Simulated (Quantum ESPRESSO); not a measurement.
# Run report: CoPdO$_{2}$, band-structure run (part 2 of 2)

Continued. System: CoPdO$_{2}$ (R-3m, 4 atoms in the cell). Method: Kohn-Sham DFT of a periodic cell, PBEsol, GBRV 1.5 PBEsol, spin-polarised (Quantum ESPRESSO 7.5); cutoff 761.92 eV, 11×11×11 k-mesh, fermi-dirac of 0.05 eV, collinear spins. The structure derives from a Materials Project entry.

Geometry of the input (Å; fractional positions):
```
1.4317  0.8266  5.9578
-1.4317  0.8266  5.9578
0.0000  -1.6532  5.9578
Pd 0.0000  0.0000  0.0000
Co 0.5000  0.5000  0.5000
O  0.1125  0.1125  0.1125
O  0.8875  0.8875  0.8875
```

## Output, continued
```
     negative rho (up, down):  3.832E-02 3.837E-02

     total energy              =    -561.29921400 Ry
     estimated scf accuracy    <       0.35971291 Ry

     total magnetization       =     0.39 Bohr mag/cell
     absolute magnetization    =     0.79 Bohr mag/cell

     iteration #  6     ecut=    56.00 Ry     beta= 0.30
     Davidson diagonalization with overlap
     ethr =  7.99E-04,  avg # of iterations =  1.1

     negative rho (up, down):  3.842E-02 3.850E-02

     total energy              =    -561.32517784 Ry
     estimated scf accuracy    <       0.04283334 Ry

     total magnetization       =     0.36 Bohr mag/cell
     absolute magnetization    =     0.74 Bohr mag/cell

     iteration #  7     ecut=    56.00 Ry     beta= 0.30
     Davidson diagonalization with overlap
     ethr =  9.52E-05,  avg # of iterations =  1.4

     negative rho (up, down):  3.849E-02 3.860E-02

     total energy              =    -561.34756301 Ry
     estimated scf accuracy    <       0.05956481 Ry

     total magnetization       =     0.10 Bohr mag/cell
     absolute magnetization    =     0.48 Bohr mag/cell

     iteration #  8     ecut=    56.00 Ry     beta= 0.30
     Davidson diagonalization with overlap
     ethr =  9.52E-05,  avg # of iterations =  1.2

     negative rho (up, down):  3.852E-02 3.861E-02

     total energy              =    -561.32716377 Ry
     estimated scf accuracy    <       0.19542668 Ry

     total magnetization       =     0.13 Bohr mag/cell
     absolute magnetization    =     0.31 Bohr mag/cell

     iteration #  9     ecut=    56.00 Ry     beta= 0.30
     Davidson diagonalization with overlap
     ethr =  9.52E-05,  avg # of iterations =  1.2

     negative rho (up, down):  3.855E-02 3.863E-02

     total energy              =    -561.34137607 Ry
     estimated scf accuracy    <       0.00431209 Ry

     total magnetization       =     0.01 Bohr mag/cell
     absolute magnetization    =     0.20 Bohr mag/cell

     iteration # 10     ecut=    56.00 Ry     beta= 0.30
     Davidson diagonalization with overlap
     ethr =  9.58E-06,  avg # of iterations =  2.0

     negative rho (up, down):  3.856E-02 3.859E-02

     total energy              =    -561.34244276 Ry
     estimated scf accuracy    <       0.00343388 Ry

     total magnetization       =     0.00 Bohr mag/cell
     absolute magnetization    =     0.12 Bohr mag/cell

     iteration # 11     ecut=    56.00 Ry     beta= 0.30
     Davidson diagonalization with overlap
     ethr =  7.63E-06,  avg # of iterations =  1.9

     negative rho (up, down):  3.856E-02 3.860E-02

     total energy              =    -561.34191888 Ry
     estimated scf accuracy    <       0.00853393 Ry

     total magnetization       =     0.00 Bohr mag/cell
     absolute magnetization    =     0.03 Bohr mag/cell

     iteration # 12     ecut=    56.00 Ry     beta= 0.30
     Davidson diagonalization with overlap
     ethr =  7.63E-06,  avg # of iterations =  1.1

     negative rho (up, down):  3.856E-02 3.858E-02

     total energy              =    -561.34221166 Ry
     estimated scf accuracy    <       0.00059418 Ry

     total magnetization       =    -0.00 Bohr mag/cell
     absolute magnetization    =     0.03 Bohr mag/cell

     iteration # 13     ecut=    56.00 Ry     beta= 0.30
     Davidson diagonalization with overlap
     ethr =  1.32E-06,  avg # of iterations =  1.3

     negative rho (up, down):  3.857E-02 3.857E-02

     total energy              =    -561.34226085 Ry
     estimated scf accuracy    <       0.00002794 Ry

     total magnetization       =     0.00 Bohr mag/cell
     absolute magnetization    =     0.03 Bohr mag/cell

     iteration # 14     ecut=    56.00 Ry     beta= 0.30
     Davidson diagonalization with overlap
     ethr =  6.21E-08,  avg # of iterations =  2.0

     negative rho (up, down):  3.857E-02 3.857E-02

     total energy              =    -561.34227333 Ry
     estimated scf accuracy    <       0.00001712 Ry

     total magnetization       =    -0.00 Bohr mag/cell
     absolute magnetization    =     0.00 Bohr mag/cell

     iteration # 15     ecut=    56.00 Ry     beta= 0.30
     Davidson diagonalization with overlap
     ethr =  3.80E-08,  avg # of iterations =  1.0

     negative rho (up, down):  3.857E-02 3.857E-02

     total energy              =    -561.34227351 Ry
     estimated scf accuracy    <       0.00000708 Ry

     total magnetization       =    -0.00 Bohr mag/cell
     absolute magnetization    =     0.00 Bohr mag/cell

     iteration # 16     ecut=    56.00 Ry     beta= 0.30
     Davidson diagonalization with overlap
     ethr =  1.57E-08,  avg # of iterations =  1.0

     negative rho (up, down):  3.857E-02 3.857E-02

     total energy              =    -561.34227430 Ry
     estimated scf accuracy    <       0.00000031 Ry

     total magnetization       =     0.00 Bohr mag/cell
     absolute magnetization    =     0.00 Bohr mag/cell

     iteration # 17     ecut=    56.00 Ry     beta= 0.30
     Davidson diagonalization with overlap
     ethr =  6.87E-10,  avg # of iterations =  1.0

     negative rho (up, down):  3.857E-02 3.857E-02

     total energy              =    -561.34227432 Ry
     estimated scf accuracy    <       0.00000004 Ry

     total magnetization       =     0.00 Bohr mag/cell
     absolute magnetization    =     0.00 Bohr mag/cell

     iteration # 18     ecut=    56.00 Ry     beta= 0.30
     Davidson diagonalization with overlap
     ethr =  8.75E-11,  avg # of iterations =  1.0

     negative rho (up, down):  3.857E-02 3.857E-02

     total energy              =    -561.34227432 Ry
     estimated scf accuracy    <          1.6E-09 Ry

     total magnetization       =     0.00 Bohr mag/cell
     absolute magnetization    =     0.00 Bohr mag/cell

     iteration # 19     ecut=    56.00 Ry     beta= 0.30
     Davidson diagonalization with overlap
     ethr =  3.51E-12,  avg # of iterations =  2.0

     negative rho (up, down):  3.857E-02 3.857E-02

     Magnetic moment per site  (integrated on atomic sphere of radius R)
     atom   1 (R=0.196)  charge= 11.9727  magn=  0.0000
     atom   2 (R=0.187)  charge= 14.1330  magn= -0.0000
     atom   3 (R=0.187)  charge=  5.2610  magn= -0.0000
     atom   4 (R=0.187)  charge=  5.2610  magn= -0.0000

     End of self-consistent calculation

     Number of k-points >= 100: set verbosity='high' to print the bands.

     the Fermi energy is    13.5205 ev

!    total energy              =    -561.34227433 Ry
     estimated scf accuracy    <          2.5E-10 Ry
     smearing contrib. (-TS)   =      -0.00017970 Ry
     internal energy E=F+TS    =    -561.34209463 Ry

     The total energy is F=E-TS. E is the sum of the following terms:
     one-electron contribution =    -282.32830961 Ry
     hartree contribution      =     170.17263547 Ry
     xc contribution           =     -77.68097675 Ry
     ewald contribution        =    -371.50544373 Ry

     total magnetization       =     0.00 Bohr mag/cell
     absolute magnetization    =     0.00 Bohr mag/cell

     convergence has been achieved in  19 iterations

     negative rho (up, down):  3.857E-02 3.857E-02

     Forces acting on atoms (cartesian axes, Ry/au):

     atom    1 type  1   force =    -0.00000000   -0.00000000   -0.00000000
     atom    2 type  2   force =    -0.00000000    0.00000000    0.00000000
     atom    3 type  3   force =     0.00000000    0.00000000    0.01332188
     atom    4 type  3   force =    -0.00000000    0.00000000   -0.01332188

     Total force =     0.018840     Total SCF correction =     0.000026

     Computing stress (Cartesian axis) and pressure

     negative rho (up, down):  3.857E-02 3.857E-02
          total   stress  (Ry/bohr**3)                   (kbar)     P=     -101.41
  -0.00068208   0.00000000  -0.00000000         -100.34        0.00       -0.00
  -0.00000000  -0.00068208  -0.00000000           -0.00     -100.34       -0.00
   0.00000000  -0.00000000  -0.00070389            0.00       -0.00     -103.55

=------------------------------------------------------------------------------=
   JOB DONE.
=------------------------------------------------------------------------------=
```

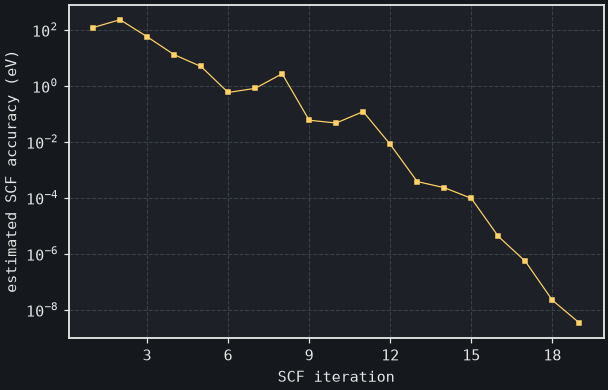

Convergence of the self-consistent field: estimated SCF accuracy against the iteration. The field takes 19 iterations in all.

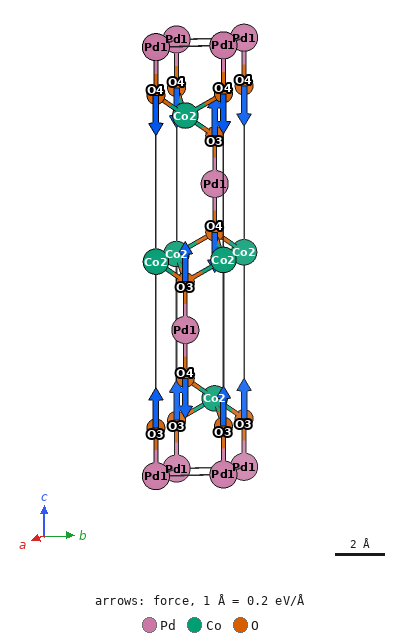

Forces on the atoms as blue arrows (ball-and-stick view of the cell 3 times as large as that of the calculation, set on its symmetry axes, seen slightly off an axis; atoms are numbered from 1 in the order of the input). The largest act on O3, O4 (0.34 eV/Å). The geometry is not a stationary point of this energy.

## Summary

```json
{"quantity": "outcome", "value": "converged"}
{"quantity": "space group (tolerance 0.01 Å)", "value": "R-3m (166)"}
{"quantity": "electrons treated", "value": "45"}
{"quantity": "free energy", "value": "−7637.4507 eV"}
{"quantity": "Fermi energy", "value": "13.520 eV"}
{"quantity": "gap on the k-point mesh", "value": "none (metallic)"}
{"quantity": "net moment of the cell", "value": "0.00 μB"}
{"quantity": "integrated absolute moment", "value": "0.00 μB"}
{"quantity": "pressure", "value": "−10.14 GPa"}
{"quantity": "largest force (length of the vector)", "value": "0.343 eV/Å"}
{"quantity": "wall time", "value": "19 min (CPU time 38 min)"}
{"quantity": "peak memory", "value": "0.76 GiB"}
```

Notes on the run: negative rho. The cell is under a tension of 10.1 GPa at this level, so it is not at its equilibrium volume.

Hardware used: 2 MPI ranks of Arm Neoverse V1. The host was shared with other jobs.
